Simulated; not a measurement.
## B₂₄HN₂₄ (charge −1): geometry relaxation (part 1 of 4)

System: B₂₄HN₂₄ (defect cell, 49 atoms in the cell, total charge −1).
Method: DFT PBE+D3(BJ), scalar-relativistic, plane waves, PAW, no spin polarisation.

The structure derives from a Materials Project entry. It belongs to a series of runs on one base structure; here: H interstitial, charge -1, atoms relaxed at the host's cell.

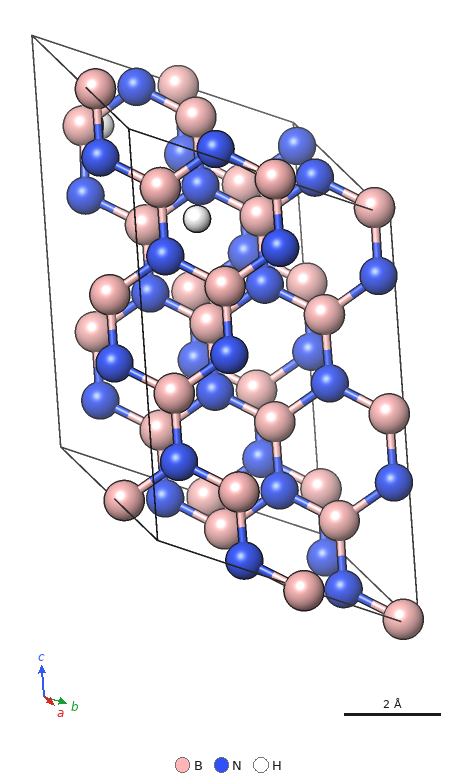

Fig. 1: The input geometry (ball-and-stick view of the cell of the calculation, seen slightly off an axis).

**Input**
```yaml
crystal:
  lattice:
    - [0.0, -6.6789644132, 4.3376638254]
    - [0.0, 6.6789644132, 4.3376638254]
    - [-7.5230548018, 0.0, -4.3376638254]
  atoms:
    - { symbol: B, position: [0.702298127, 0.2131386965, 0.8349224348] }
    - { symbol: B, position: [0.1137785021, 0.136473093, 0.8349795515] }
    - { symbol: B, position: [0.7064851809, 0.2094218568, 0.334900074] }
    - { symbol: B, position: [0.1274531479, 0.1226686156, 0.3344759106] }
    - { symbol: B, position: [0.8718669332, 0.3774334277, 0.1684859851] }
    - { symbol: B, position: [0.2958622975, 0.2894356439, 0.1690650623] }
    - { symbol: B, position: [0.0360966563, 0.5469446621, 1.0017899236] }
    - { symbol: B, position: [0.6264502714, 0.6226759086, 0.8350027897] }
    - { symbol: B, position: [0.4621404359, 0.4561604436, 1.0025956581] }
    - { symbol: B, position: [0.2050699731, 0.711458158, 0.8349266528] }
    - { symbol: B, position: [0.8692047361, 0.3801079102, 0.6680650864] }
    - { symbol: B, position: [0.2945689524, 0.2885403246, 0.6674156214] }
    - { symbol: B, position: [0.0399337703, 0.5429283554, 0.5016993668] }
    - { symbol: B, position: [0.627969212, 0.6232222135, 0.3355434729] }
    - { symbol: B, position: [0.4610590751, 0.4557823563, 0.5016827324] }
    - { symbol: B, position: [0.2064896538, 0.709453166, 0.3349373761] }
    - { symbol: B, position: [0.7943891658, 0.7891017638, 0.1683347396] }
    - { symbol: B, position: [0.3731374311, 0.8761780423, 0.1681476231] }
    - { symbol: B, position: [-0.0395923344, -0.0453706588, 1.0014377531] }
    - { symbol: B, position: [0.5395008745, 0.0431497559, 1.0015962554] }
    - { symbol: B, position: [0.7939729419, 0.7881896814, 0.6685791077] }
    - { symbol: B, position: [0.3728306269, 0.8764494589, 0.6682405119] }
    - { symbol: B, position: [-0.0381592661, -0.0446479383, 0.5009494933] }
    - { symbol: B, position: [0.5383129448, 0.0438493292, 0.5013557942] }
    - { symbol: "N", position: [1.0352695074, 0.5476353365, 0.8349415314] }
    - { symbol: "N", position: [0.4594112551, 0.4563982165, 0.83500647] }
    - { symbol: "N", position: [1.0400584284, 0.5425040709, 0.334987187] }
    - { symbol: "N", position: [0.4620100265, 0.4560751218, 0.3357133675] }
    - { symbol: "N", position: [0.2054471496, 0.7103314488, 0.1682011236] }
    - { symbol: "N", position: [0.6285292595, 0.6229205213, 0.1690560787] }
    - { symbol: "N", position: [0.3732293244, 0.8760661134, 1.0015999617] }
    - { symbol: "N", position: [0.9601466321, 0.9517192221, 0.8350094512] }
    - { symbol: "N", position: [0.7935140406, 0.7884893216, 1.0016760658] }
    - { symbol: "N", position: [0.5387379437, 1.0438777932, 0.8349185627] }
    - { symbol: "N", position: [0.2065532739, 0.7093702767, 0.6682453774] }
    - { symbol: "N", position: [0.6268308874, 0.6218271411, 0.6683372513] }
    - { symbol: "N", position: [0.3733173093, 0.8757903835, 0.5015232156] }
    - { symbol: "N", position: [0.9613374012, 0.9553340623, 0.334301247] }
    - { symbol: "N", position: [0.7940081809, 0.7902198459, 0.5021136718] }
    - { symbol: "N", position: [0.5399911632, 1.0424460265, 0.334858719] }
    - { symbol: "N", position: [0.1269070904, 0.1231092599, 0.1679004881] }
    - { symbol: "N", position: [0.7067029842, 0.2091989865, 0.1683116095] }
    - { symbol: "N", position: [0.2987547314, 0.2895942692, 1.0041730214] }
    - { symbol: "N", position: [0.8685344209, 0.3806679715, 1.0018032216] }
    - { symbol: "N", position: [0.1296276071, 0.1203934737, 0.6658289399] }
    - { symbol: "N", position: [0.7016514045, 0.2137608878, 0.6680437285] }
    - { symbol: "N", position: [0.2944884039, 0.2888618528, 0.5009606152] }
    - { symbol: "N", position: [0.8721876697, 0.3770302055, 0.5016405373] }
    - { symbol: H, position: [1.0150900309, 0.2370893604, 0.8349140245] }
  host:
    lattice:
      - [0.0, 3.3394822066, 2.1688319127]
      - [1.253842467, 0.0, 2.1688319127]
      - [1.253842467, 3.3394822066, 0.0]
    atoms:
      - { symbol: B, position: [0.0001068738, 0.0001068738, 0.9998931262] }
      - { symbol: "N", position: [0.6665931162, 0.6665931162, 0.3334068838] }
total_charge: -1
basis:
  ecutwfc: 420
  xc_grid: 2
kpoints:
  mp_grid: { grid: [2, 2, 2], shift: [0.5, 0.5, 0.5] }
hamiltonian:
  xc: pbe
  dispersion: d3bj
scf:
  occupations: { method: gaussian, width: 0.01 }
output:
  forces: true
  stress: false
  eigenvalues: true
  charged_corrections:
    defect_position: [0.99305556, 0.24305556, 0.91319444]
    epsilon: [[6.5266, 0.0, 0.0], [0.0, 2.9802, 0.0], [0.0, 0.0, 6.5466]]
  write_density: true
  write_potential: true
  elf: true
  volumetric_format: npy
relax:
  adjacent_minimum: "off"
  f_tol: 0.025
  max_steps: 45
```

Machine: 4 threads of Arm Neoverse V1, 24 GiB of memory available, shared host.

Command:
```bash
dft run input.yaml --threads 4 --pin off --max-ram 6144MiB --backend cpu --events-out ev --progress --plain --runs-dir out
```

**What the program printed**
```
Engine: dft, aarch64-unknown-linux-gnu
Pseudopotentials: kind: paw
Pseudopotential: B, paw, valence charge 3, recommended cutoff 420 eV (normal), B.paw
Pseudopotential: N, paw, valence charge 5, recommended cutoff 420 eV (normal), N.paw
Pseudopotential: H, paw, valence charge 1, recommended cutoff 420 eV (normal), H.paw
Functional definition: PBE
  parameter kappa = 0.804
  parameter beta = 0.06672455060314922
  exchange = pbe_x(kappa = kappa, mu = beta*pi^2/3)
  correlation = pbe_c(beta = beta)
Crystal: 49 atoms, lattice volume = 435.902 Å³
Basis set: ecut = 420 eV, 8569 PW (Γ), exchange–correlation on 108×108×120 points (8 copies of the dense FFT grid, shifted against one another)
Bands: 146, of which v1, the nominal top of the filled ones, is band 97 counted from 1 (96 counted from 0)
Symmetry: 1 space group operations
Space group: P1 (ITA 1), of the structure as read, at distance tolerance 7.6e-5 Å
k-points: 4 of 8 (time reversal used)
Non-local potential: B, projectors of the file, l = 0: 2, l = 1: 2, l = 2: 1
Non-local potential: N, projectors of the file, l = 0: 2, l = 1: 2, l = 2: 1
Non-local potential: H, projectors of the file, l = 0: 2, l = 1: 1
PAW form: soft (Blöchl's): semilocal exchange-correlation on the pseudo side does not see the compensation charge
PAW one-centre angular grid: B, 110 points (default); XC on 64 Gauss nodes
PAW one-centre angular grid: N, 110 points (default); XC on 64 Gauss nodes
PAW one-centre angular grid: H, 110 points (default); XC on 64 Gauss nodes
Initial density: superposition of atomic densities (neutral atoms scaled as one to the charged cell's electrons: chi_scale 0, normalization atom), corrected by the library's trained network
Initial wavefunctions: pseudopotential atomic-orbital guess
Functional: x = pbe(κ = 0.804, μ = 0.2195149727645171), c = pbe(β = 0.06672455060314922)
SCF iter   1: F=—  HF=-13031.839758 eV  |F-HF|=—  |Δ(HF+E_count)|=         —  Δρ=1.26e-2  dr2=1.15e0  ethr=1.77e-3  ⟨swp⟩=6.0  Hψ=2627  notcnv=0  defer=98
preconditioner: auto → Resta (q_TF=auto, 2.384 Å⁻¹)  ε∞=3.5  [insulator: Δε(μ)=3.030 eV  Ē_g=15.759 eV  σ=0.010 eV  W_gap=1.00  n_scr=94 (ndim 8)  ℏωp=24.8 eV  f_vac=0.008  D(μ)=0.00/eV (n_scr^D=0)  ε∞_Penn≈3.5]
SCF iter   2: F=—  HF=-13031.511900 eV  |F-HF|=—  |Δ(HF+E_count)|=   3.28e-1  Δρ=4.78e-3  dr2=2.04e-1  ethr=5.94e-4  ⟨swp⟩=3.0  Hψ=995  notcnv=0  defer=165
SCF iter   3: F=—  HF=-13031.441436 eV  |F-HF|=—  |Δ(HF+E_count)|=   7.05e-2  Δρ=1.62e-3  dr2=2.48e-2  ethr=1.05e-4  ⟨swp⟩=2.8  Hψ=870  notcnv=0  defer=165
SCF iter   4: F=—  HF=-13031.435269 eV  |F-HF|=—  |Δ(HF+E_count)|=   6.17e-3  Δρ=7.68e-4  dr2=3.36e-3  ethr=1.28e-5  ⟨swp⟩=2.0  Hψ=699  notcnv=0  defer=165
SCF iter   5: F=—  HF=-13031.435099 eV  |F-HF|=—  |Δ(HF+E_count)|=   1.70e-4  Δρ=2.62e-4  dr2=3.08e-4  ethr=1.73e-6  ⟨swp⟩=2.0  Hψ=750  notcnv=0  defer=165
SCF iter   6: F=—  HF=-13031.435076 eV  |F-HF|=—  |Δ(HF+E_count)|=   2.29e-5  Δρ=1.09e-4  dr2=5.13e-5  ethr=1.59e-7  ⟨swp⟩=2.0  Hψ=825  notcnv=0  defer=165
SCF iter   7: F=-13031.435077 eV  HF=-13031.435076 eV  |F-HF|=1.20e-6  |Δ(HF+E_count)|=   2.22e-7  Δρ=2.37e-5  dr2=2.43e-6  ethr=8.05e-9  ⟨swp⟩=23.8  Hψ=7399  notcnv=0
SCF 1 converged in 7 iterations: F = -13031.435077 eV  dr2 = 2.43e-6
  greatest PAW one-centre occupation: 0.798 electrons in one spin orbital (limit 2), on the N atom at site 35 (counted from 0), in its partial waves of l = 0
relax step   1: F+E_penalty+E_count = -13031.43507720 eV  Δ(F+E_penalty+E_count) = +0.000e0 eV  max|allowed force component| = 4.321e0 eV/Å  Δτ_max = 0.0000 Å  (7 SCF iters, dr2 threshold 1.56e-5 eV, accepted)
Initial density: handed on by an earlier stage of this run
Initial wavefunctions: those handed on with the density
iter 1 solved again at ethr=1.88e-3 eV; its pass at ethr=3.10e-3 eV (dr2=3.65e0 eV) is discarded
SCF iter   1: F=—  HF=-13032.684518 eV  |F-HF|=—  |Δ(HF+E_count)|=         —  Δρ=2.91e-2  dr2=3.69e0  ethr=1.88e-3  ⟨swp⟩=1.0  Hψ=2328  notcnv=0  defer=113
preconditioner: auto → Resta (q_TF=auto, 2.384 Å⁻¹)  ε∞=3.5  [insulator: Δε(μ)=3.124 eV  Ē_g=15.817 eV  σ=0.010 eV  W_gap=1.00  n_scr=94 (ndim 8)  ℏωp=24.8 eV  f_vac=0.077  D(μ)=0.00/eV (n_scr^D=0)  ε∞_Penn≈3.5]
SCF iter   2: F=—  HF=-13031.855816 eV  |F-HF|=—  |Δ(HF+E_count)|=   8.29e-1  Δρ=1.34e-2  dr2=5.18e-1  ethr=1.88e-3  ⟨swp⟩=2.0  Hψ=706  notcnv=0  defer=113
SCF iter   3: F=—  HF=-13031.787620 eV  |F-HF|=—  |Δ(HF+E_count)|=   6.82e-2  Δρ=2.57e-3  dr2=2.55e-2  ethr=2.67e-4  ⟨swp⟩=3.0  Hψ=742  notcnv=0  defer=168
SCF iter   4: F=—  HF=-13031.791901 eV  |F-HF|=—  |Δ(HF+E_count)|=   4.28e-3  Δρ=1.19e-3  dr2=5.92e-3  ethr=1.31e-5  ⟨swp⟩=2.0  Hψ=876  notcnv=0  defer=168
SCF iter   5: F=—  HF=-13031.791051 eV  |F-HF|=—  |Δ(HF+E_count)|=   8.50e-4  Δρ=2.36e-4  dr2=2.14e-4  ethr=3.05e-6  ⟨swp⟩=2.0  Hψ=803  notcnv=0  defer=168
SCF iter   6: F=—  HF=-13031.791358 eV  |F-HF|=—  |Δ(HF+E_count)|=   3.07e-4  Δρ=8.59e-5  dr2=3.03e-5  ethr=1.10e-7  ⟨swp⟩=2.0  Hψ=804  notcnv=0  defer=168
SCF iter   7: F=-13031.791374 eV  HF=-13031.791373 eV  |F-HF|=1.09e-6  |Δ(HF+E_count)|=   1.51e-5  Δρ=2.70e-5  dr2=2.97e-6  ethr=1.56e-8  ⟨swp⟩=20.8  Hψ=6225  notcnv=0
SCF 2 converged in 7 iterations: F = -13031.791374 eV  dr2 = 2.97e-6
  greatest PAW one-centre occupation: 0.798 electrons in one spin orbital (limit 2), on the N atom at site 46 (counted from 0), in its partial waves of l = 0
relax step   2: F+E_penalty+E_count = -13031.79137404 eV  Δ(F+E_penalty+E_count) = -3.563e-1 eV  max|allowed force component| = 1.247e0 eV/Å  Δτ_max = 0.1564 Å  (7 SCF iters, dr2 threshold 1.00e-4 eV, accepted)
SCF iter   1: F=—  HF=-13033.582166 eV  |F-HF|=—  |Δ(HF+E_count)|=         —  Δρ=3.98e-2  dr2=7.09e0  ethr=3.10e-3  ⟨swp⟩=5.0  Hψ=1599  notcnv=0  defer=131
preconditioner: auto → Resta (q_TF=auto, 2.384 Å⁻¹)  ε∞=3.4  [insulator: Δε(μ)=3.340 eV  Ē_g=15.837 eV  σ=0.010 eV  W_gap=1.00  n_scr=94 (ndim 8)  ℏωp=24.8 eV  f_vac=0.034  D(μ)=0.00/eV (n_scr^D=0)  ε∞_Penn≈3.4]
SCF iter   2: F=—  HF=-13031.980463 eV  |F-HF|=—  |Δ(HF+E_count)|=    1.60e0  Δρ=1.86e-2  dr2=1.02e0  ethr=3.10e-3  ⟨swp⟩=3.0  Hψ=983  notcnv=0  defer=165
SCF iter   3: F=—  HF=-13031.843985 eV  |F-HF|=—  |Δ(HF+E_count)|=   1.36e-1  Δρ=3.39e-3  dr2=4.76e-2  ethr=5.25e-4  ⟨swp⟩=3.0  Hψ=739  notcnv=0  defer=165
SCF iter   4: F=—  HF=-13031.851574 eV  |F-HF|=—  |Δ(HF+E_count)|=   7.59e-3  Δρ=1.27e-3  dr2=6.31e-3  ethr=2.45e-5  ⟨swp⟩=2.0  Hψ=821  notcnv=0  defer=165
SCF iter   5: F=—  HF=-13031.851021 eV  |F-HF|=—  |Δ(HF+E_count)|=   5.53e-4  Δρ=3.19e-4  dr2=3.45e-4  ethr=3.25e-6  ⟨swp⟩=2.0  Hψ=838  notcnv=0  defer=165
SCF iter   6: F=—  HF=-13031.851514 eV  |F-HF|=—  |Δ(HF+E_count)|=   4.93e-4  Δρ=9.61e-5  dr2=3.74e-5  ethr=1.78e-7  ⟨swp⟩=2.0  Hψ=826  notcnv=0  defer=165
SCF iter   7: F=-13031.851539 eV  HF=-13031.851541 eV  |F-HF|=1.43e-6  |Δ(HF+E_count)|=   2.67e-5  Δρ=3.86e-5  dr2=5.69e-6  ethr=1.93e-8  ⟨swp⟩=22.8  Hψ=6236  notcnv=0
SCF 3 converged in 7 iterations: F = -13031.851539 eV  dr2 = 5.69e-6
  greatest PAW one-centre occupation: 0.798 electrons in one spin orbital (limit 2), on the N atom at site 24 (counted from 0), in its partial waves of l = 0
relax step   3: F+E_penalty+E_count = -13031.85153919 eV  Δ(F+E_penalty+E_count) = -6.017e-2 eV  max|allowed force component| = 7.956e-1 eV/Å  Δτ_max = 0.1590 Å  (7 SCF iters, dr2 threshold 9.72e-5 eV, accepted)
iter 1 solved again at ethr=5.63e-4 eV; its pass at ethr=3.10e-3 eV (dr2=1.09e0 eV) is discarded
SCF iter   1: F=—  HF=-13032.239432 eV  |F-HF|=—  |Δ(HF+E_count)|=         —  Δρ=1.57e-2  dr2=1.09e0  ethr=5.63e-4  ⟨swp⟩=1.0  Hψ=2054  notcnv=0  defer=170
preconditioner: auto → Resta (q_TF=auto, 2.384 Å⁻¹)  ε∞=3.5  [insulator: Δε(μ)=3.072 eV  Ē_g=15.800 eV  σ=0.010 eV  W_gap=1.00  n_scr=94 (ndim 8)  ℏωp=24.8 eV  f_vac=0.020  D(μ)=0.00/eV (n_scr^D=0)  ε∞_Penn≈3.5]
SCF iter   2: F=—  HF=-13031.997474 eV  |F-HF|=—  |Δ(HF+E_count)|=   2.42e-1  Δρ=7.26e-3  dr2=1.51e-1  ethr=5.62e-4  ⟨swp⟩=2.0  Hψ=702  notcnv=0  defer=170
SCF iter   3: F=—  HF=-13031.977818 eV  |F-HF|=—  |Δ(HF+E_count)|=   1.97e-2  Δρ=1.35e-3  dr2=7.24e-3  ethr=7.81e-5  ⟨swp⟩=3.0  Hψ=748  notcnv=0  defer=170
SCF iter   4: F=—  HF=-13031.978947 eV  |F-HF|=—  |Δ(HF+E_count)|=   1.13e-3  Δρ=5.45e-4  dr2=1.26e-3  ethr=3.73e-6  ⟨swp⟩=2.0  Hψ=910  notcnv=0  defer=170
SCF iter   5: F=—  HF=-13031.978763 eV  |F-HF|=—  |Δ(HF+E_count)|=   1.84e-4  Δρ=1.28e-4  dr2=5.02e-5  ethr=6.50e-7  ⟨swp⟩=2.0  Hψ=778  notcnv=0  defer=170
SCF iter   6: F=-13031.978855 eV  HF=-13031.978851 eV  |F-HF|=4.00e-6  |Δ(HF+E_count)|=   8.84e-5  Δρ=2.82e-5  dr2=3.13e-6  ethr=2.59e-8  ⟨swp⟩=19.8  Hψ=5933  notcnv=0
SCF 4 converged in 6 iterations: F = -13031.978855 eV  dr2 = 3.13e-6
relax step   4: F+E_penalty+E_count = -13031.97885522 eV  Δ(F+E_penalty+E_count) = -1.273e-1 eV  max|allowed force component| = 5.717e-1 eV/Å  Δτ_max = 0.0962 Å  (6 SCF iters, dr2 threshold 5.27e-5 eV, accepted)
SCF iter   1: F=—  HF=-13032.001658 eV  |F-HF|=—  |Δ(HF+E_count)|=         —  Δρ=4.57e-3  dr2=7.58e-2  ethr=4.08e-4  ⟨swp⟩=3.0  Hψ=1146  notcnv=0  defer=168
preconditioner: auto → Resta (q_TF=auto, 2.384 Å⁻¹)  ε∞=3.5  [insulator: Δε(μ)=3.203 eV  Ē_g=15.794 eV  σ=0.010 eV  W_gap=1.00  n_scr=94 (ndim 8)  ℏωp=24.8 eV  f_vac=0.014  D(μ)=0.00/eV (n_scr^D=0)  ε∞_Penn≈3.5]
SCF iter   2: F=—  HF=-13031.983936 eV  |F-HF|=—  |Δ(HF+E_count)|=   1.77e-2  Δρ=2.11e-3  dr2=1.28e-2  ethr=3.91e-5  ⟨swp⟩=3.0  Hψ=998  notcnv=0  defer=170
SCF iter   3: F=—  HF=-13031.981490 eV  |F-HF|=—  |Δ(HF+E_count)|=   2.45e-3  Δρ=4.89e-4  dr2=7.84e-4  ethr=6.60e-6  ⟨swp⟩=2.5  Hψ=712  notcnv=0  defer=170
SCF iter   4: F=—  HF=-13031.981437 eV  |F-HF|=—  |Δ(HF+E_count)|=   5.34e-5  Δρ=1.45e-4  dr2=1.05e-4  ethr=4.04e-7  ⟨swp⟩=2.0  Hψ=778  notcnv=0  defer=170
SCF iter   5: F=-13031.981456 eV  HF=-13031.981453 eV  |F-HF|=3.04e-6  |Δ(HF+E_count)|=   1.66e-5  Δρ=3.28e-5  dr2=7.90e-6  ethr=5.15e-8  ⟨swp⟩=17.8  Hψ=5374  notcnv=0
SCF 5 converged in 5 iterations: F = -13031.981456 eV  dr2 = 7.90e-6
  greatest PAW one-centre occupation: 0.799 electrons in one spin orbital (limit 2), on the N atom at site 31 (counted from 0), in its partial waves of l = 0
relax step   5: F+E_penalty+E_count = -13031.98145618 eV  Δ(F+E_penalty+E_count) = -2.601e-3 eV  max|allowed force component| = 5.382e-1 eV/Å  Δτ_max = 0.0528 Å  (5 SCF iters, dr2 threshold 1.00e-4 eV, accepted)
SCF iter   1: F=—  HF=-13032.004466 eV  |F-HF|=—  |Δ(HF+E_count)|=         —  Δρ=1.63e-3  dr2=1.06e-2  ethr=3.97e-5  ⟨swp⟩=3.0  Hψ=1137  notcnv=0  defer=170
preconditioner: auto → Resta (q_TF=auto, 2.384 Å⁻¹)  ε∞=3.5  [insulator: Δε(μ)=3.179 eV  Ē_g=15.787 eV  σ=0.010 eV  W_gap=1.00  n_scr=94 (ndim 8)  ℏωp=24.8 eV  f_vac=0.013  D(μ)=0.00/eV (n_scr^D=0)  ε∞_Penn≈3.5]
SCF iter   2: F=—  HF=-13032.001711 eV  |F-HF|=—  |Δ(HF+E_count)|=   2.75e-3  Δρ=7.11e-4  dr2=1.76e-3  ethr=5.45e-6  ⟨swp⟩=2.0  Hψ=920  notcnv=0  defer=170
SCF iter   3: F=—  HF=-13032.001328 eV  |F-HF|=—  |Δ(HF+E_count)|=   3.83e-4  Δρ=1.95e-4  dr2=1.23e-4  ethr=9.08e-7  ⟨swp⟩=2.0  Hψ=692  notcnv=0  defer=170
SCF iter   4: F=-13032.001317 eV  HF=-13032.001316 eV  |F-HF|=5.33e-7  |Δ(HF+E_count)|=   1.16e-5  Δρ=5.76e-5  dr2=1.47e-5  ethr=5.15e-8  ⟨swp⟩=17.5  Hψ=5122  notcnv=0
SCF 6 converged in 4 iterations: F = -13032.001317 eV  dr2 = 1.47e-5
  greatest PAW one-centre occupation: 0.798 electrons in one spin orbital (limit 2), on the N atom at site 31 (counted from 0), in its partial waves of l = 0
relax step   6: F+E_penalty+E_count = -13032.00131696 eV  Δ(F+E_penalty+E_count) = -1.986e-2 eV  max|allowed force component| = 2.677e-2 eV/Å  Δτ_max = 0.0105 Å  (4 SCF iters, dr2 threshold 1.00e-4 eV, accepted)
iter 1 solved again at ethr=7.56e-9 eV; its pass at ethr=3.10e-3 eV (dr2=1.47e-5 eV) is discarded
```

Time and hardware: the PBE+D3(BJ) relaxation behind this (49 atoms in its input) took 2.1 min (wall time) on 4 threads of Arm Neoverse V1. The machine was shared, so the time is rough. The program was a development build.
